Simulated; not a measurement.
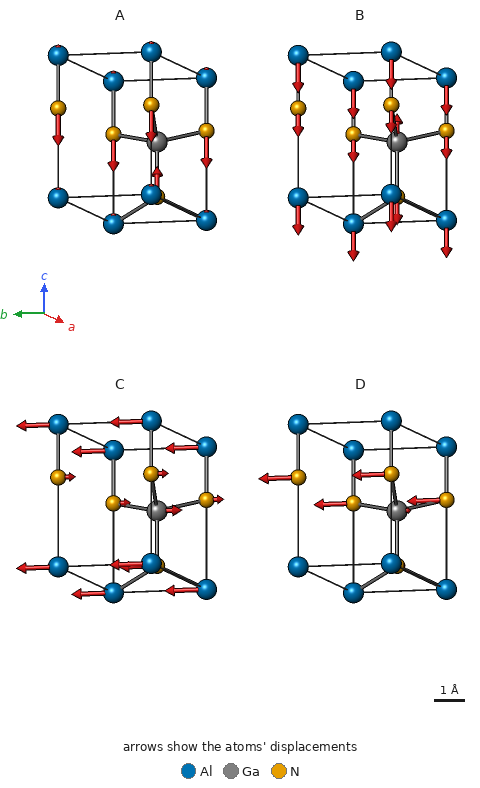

Four optical modes of solid AlGaN₂ at the zone centre, in no order (one member of each degenerate set). The red arrows are the displacements of the atoms (eigenvector over the root of the mass), of arbitrary overall length and sign. A ball-and-stick model of the cell of the calculation, seen from a free direction.

Computed with DFT r2SCAN, scalar-relativistic, plane waves, PAW. Settings: plane-wave cutoff 500 eV; k-point mesh 12 × 12 × 6; occupations gaussian; smearing width 0.05 eV; no spin polarisation.

Frequencies are those without the non-analytic (LO–TO) term.

Q: Rank the modes by frequency, softest first.

A: C (191 cm⁻¹), B (425 cm⁻¹), D (576 cm⁻¹), A (720 cm⁻¹). C, E: The Al and N (1c) sublattices move against the Ga and N (1a) sublattices, along b; it mainly bends the Al–N, Ga–N bonds; the kinetic energy is shared as Al 46 %, Ga 31 %, N 23 %. B, A₁: The Al and N (1a) and N (1c) sublattices move against the Ga sublattice, along c; it stretches the Ga–N bonds (1.96 Å); the kinetic energy is shared as Ga 44 %, Al 35 %, N 21 %. D, E: The Al atoms hardly move; the N (1a) sublattice moves against the Ga and N (1c) sublattices, along b; it stretches the Ga–N bonds (1.93 Å); the kinetic energy is shared as N 87 %, Ga 13 %. A, A₁: The Ga atoms hardly move; the N (1a) sublattice moves against the N (1c) and Al sublattices, along c; it stretches short Al–N bonds (1.89 Å); the kinetic energy is shared as N 99 %, Al 1 %.

A run of the r2SCAN phonon calculation behind this took 72 s of wall time on 2 threads of Intel Xeon 6975P-C (Granite Rapids), with a peak memory of 0.96 GiB. The command was `dft run input.yaml --threads 2 --pin off --max-ram 5120MiB --backend cpu --events-out ev --progress --plain --runs-dir out`. The host was shared, and the program was a development build.
